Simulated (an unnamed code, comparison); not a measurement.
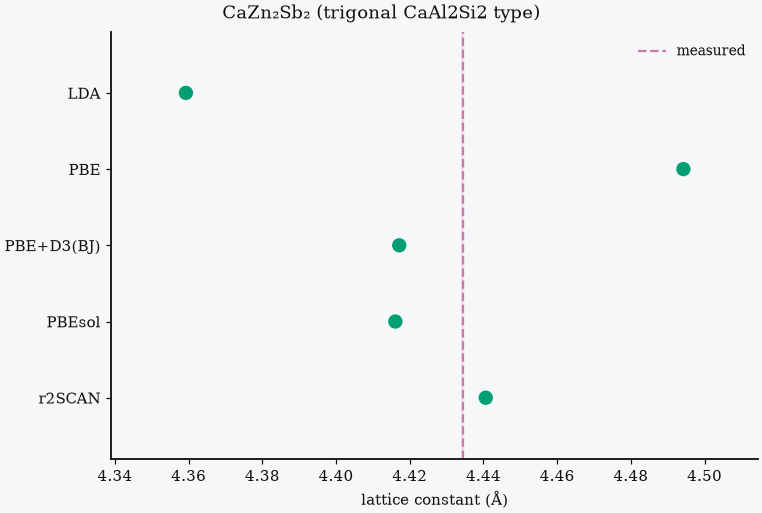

**Figure.** Lattice constant a (P-3m1, standard setting, hexagonal axes) by several levels of theory beside the measured value for CaZn₂Sb₂ (trigonal CaAl2Si2 type), space group P-3m1 (No. 164).

The measurement: single crystal x-ray diffraction; flux-grown crystal.

Settings: LDA: 420 eV, k mesh 9×9×6, own relaxed cell; PBE: 420 eV, k mesh 9×9×6, own relaxed cell; PBE+D3(BJ): 420 eV, k mesh 9×9×6, own relaxed cell; PBEsol: 420 eV, k mesh 9×9×6, own relaxed cell; r2SCAN: 500 eV, k mesh 9×9×6, own relaxed cell.

The measured value is 4.4344 ± 0.0004 Å. Nearest: r2SCAN. From nearest to farthest: r2SCAN 4.441 (+0.1 %); PBE+D3(BJ) 4.417 (−0.4 %); PBEsol 4.416 (−0.4 %); PBE 4.494 (+1.3 %); LDA 4.359 (−1.7 %) (values in Å). The measurement lies within the span of the levels: LDA falls short and PBE overshoots, the usual pattern of over- and underbinding.

Computed with the unnamed code: density functional and related methods for the ideal system with static nuclei, beside a published experiment.

- measurement temperature: 173 K

Caveats: about the measurement and the calculation: same hexagonal axis of the same trigonal phase; measured at 173 K, computed for static nuclei; runs made as convergence tests (coarser mesh, lower cutoff, thinner slab) are left out here.

Notes kept with the whole set of runs made for this paper; some concern runs or levels that aren't shown here:
- Warning in the output of PBE, cutoff lowered to 240 eV probe on 6×6×4, PBE, cutoff lowered to 240 eV relax on 9×9×6, PBE, cutoff lowered to 240 eV tightm on 9×9×6, PBE, cutoff lowered to 240 eV elastic on 9×9×6: Warning: basis.ecutwfc = 240 eV is below the records' recommended 420 eV, and the density's cutoff is lower with it unless basis.ecutrho_ratio is high enough to keep the records' density cutoff: compare with a run at a higher cutoff
- The PBE, cutoff lowered to 240 eV energy-volume fit is poor and is not used.
- Cells, moduli and phonons were computed without spin-orbit coupling.
- The levels marked 'coarse k mesh' or 'cutoff lowered' are unconverged on purpose, to show what the saving costs.
- The runs used are flagged as follows: the cutoff lies below the one recommended for the datasets (PBE, cutoff lowered to 240 eV probe on 6×6×4, PBE, cutoff lowered to 240 eV relax on 9×9×6, PBE, cutoff lowered to 240 eV tightm on 9×9×6, PBE, cutoff lowered to 240 eV elastic on 9×9×6).
- The levels differ in their occupations: smearing of 0.15 eV for PBE, coarse k mesh, PBE, cutoff lowered to 240 eV, PBE, PBEsol; smearing of 0.1 eV for LDA, PBE+D3(BJ); smearing of 0.01 eV for r2SCAN.

Timing: 20 of the runs behind this (unnamed code; inputs of 5 atoms) needed 3.3 s to 9.9 min of wall time each (median 56 s), on 1 to 4 threads of AMD EPYC (Zen 3) or Arm Neoverse V2. Among them: r2SCAN single point, 4.1 s on 4 threads; PBE single point (2 runs), 3.3 to 8.2 s each on one thread; PBE cell relaxation (5 runs), 23 s to 6.2 min each on 1 to 2 threads; PBE+D3(BJ) cell relaxation, 2.4 min on 2 threads; r2SCAN elastic-constant run, 7.5 min on 4 threads; PBEsol elastic-constant run, 9.7 min on 2 threads. Launch command of the longest: `dft run input.yaml --threads 2 --pin off --max-ram 5120MiB --backend cpu --events-out ev --progress --plain --runs-dir out`. This isn't a like-for-like benchmark. The hosts were shared, and the unnamed code was a development build.
